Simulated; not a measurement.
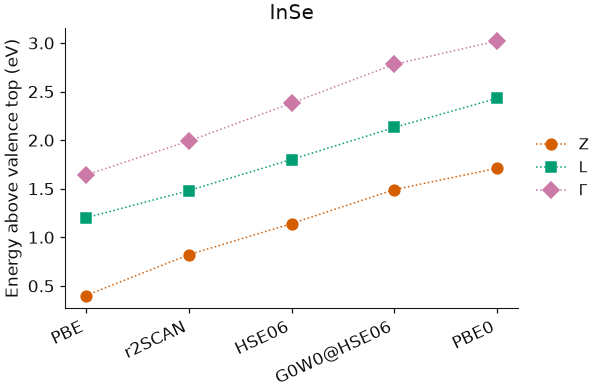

Lowest conduction level at each named k point, counted from the valence-band top at Z, by several methods on one cell of InSe, space group R3m, 4 atoms in the primitive cell, relaxed with r2SCAN+rVV10; a = 4.021 Å, c = 25.232 Å (hexagonal axes). All runs are without spin-orbit coupling and carry no moments. In reduced coordinates of the cell that was run, Z is (0.5, 0.5, 0.5) and L is (0.5, 0, 0).

| method | program | Z (eV) | L (eV) | Γ (eV) |
| --- | --- | --- | --- | --- |
| PBE | unnamed code | 0.40 | 1.20 | 1.64 |
| r2SCAN | unnamed code | 0.82 | 1.48 | 1.99 |
| HSE06 | unnamed code | 1.14 | 1.80 | 2.38 |
| G0W0@HSE06 | unnamed code | 1.49 | 2.13 | 2.78 |
| PBE0 | unnamed code | 1.71 | 2.43 | 3.02 |

**One method is left out: G0W0@PBE0. Predict its row. It was run as: PBE0, built-in PAW set, 4×4×4 k mesh, 420 eV cutoff, fixed occupations, G0W0 with empty bands 645, screening cutoff 180 eV and frequency treatment contour deformation.**

It starts from PBE0, whose row gives 1.71 eV at Z. G0W0@PBE0 gives 1.64 eV at Z, 2.30 eV at L and 2.96 eV at Γ, which is −0.07 eV from PBE0 at Z.

**How do the methods rank at Z?**

From low to high: PBE 0.40, r2SCAN 0.82, HSE06 1.14, G0W0@HSE06 1.49, G0W0@PBE0 1.64, PBE0 1.71 eV. Too close to rank are G0W0@PBE0 against PBE0 (different meshes).

**Do the methods agree on which of these conduction levels is lowest?**

Yes: all put it at Z.

Settings. PBE: built-in PAW set, 8×8×8 k mesh, 420 eV cutoff, Fermi-Dirac smearing of 0.02 eV. r2SCAN: built-in PAW set, 8×8×8 k mesh, 500 eV cutoff, fixed occupations. HSE06: built-in PAW set, 6×6×6 k mesh, 420 eV cutoff, fixed occupations. G0W0@HSE06: HSE06, built-in PAW set, 4×4×4 k mesh, 420 eV cutoff, fixed occupations, G0W0 with empty bands 645, screening cutoff 180 eV and frequency treatment contour deformation. PBE0: built-in PAW set, 6×6×6 k mesh, 420 eV cutoff, fixed occupations.

These are six of the 9 methods that were run on this cell. Spin-orbit coupling is left out, which matters for In and Se. r2SCAN, HSE06, G0W0@HSE06, G0W0@PBE0 and PBE0: the PAW data sets were made with another functional. LDA, GGA and most meta-GGA functionals understate gaps. HSE06 and PBE0: the k mesh is thin for exact exchange. G0W0@HSE06 and G0W0@PBE0: the k mesh is coarse, so the values aren't converged, least of all with exact exchange. G0W0@HSE06 and G0W0@PBE0: the filled d shell of In makes GW gaps converge slowly, so they lie under their value at the basis limit. The GW values are at finite bands, cutoffs and mesh, short of the basis limit.

Run times: 6 timed runs behind this (inputs of 4 atoms) needed 36 s to 5.4 min of wall time each (median 3.8 min), on 2 to 4 threads of AMD EPYC 7R13 (Zen 3) or Intel Xeon 6975P-C (Granite Rapids), where recorded, plus one NVIDIA H100 GPU for 2 of the runs. Of these: PBE band structure, 36 s on 2 threads; r2SCAN single point, 67 s on 2 threads; HSE06 single point, 5.2 min on 4 threads; PBE0 single point, 5.4 min on 4 threads. Launch command of the longest: `dft run input.yaml --threads 4 --pin off --max-ram 7372MiB --backend cpu --events-out ev --progress --plain --runs-dir out`. Each time covers all that its run computed. Some hosts were shared, so the times are rough. The program was a development build.
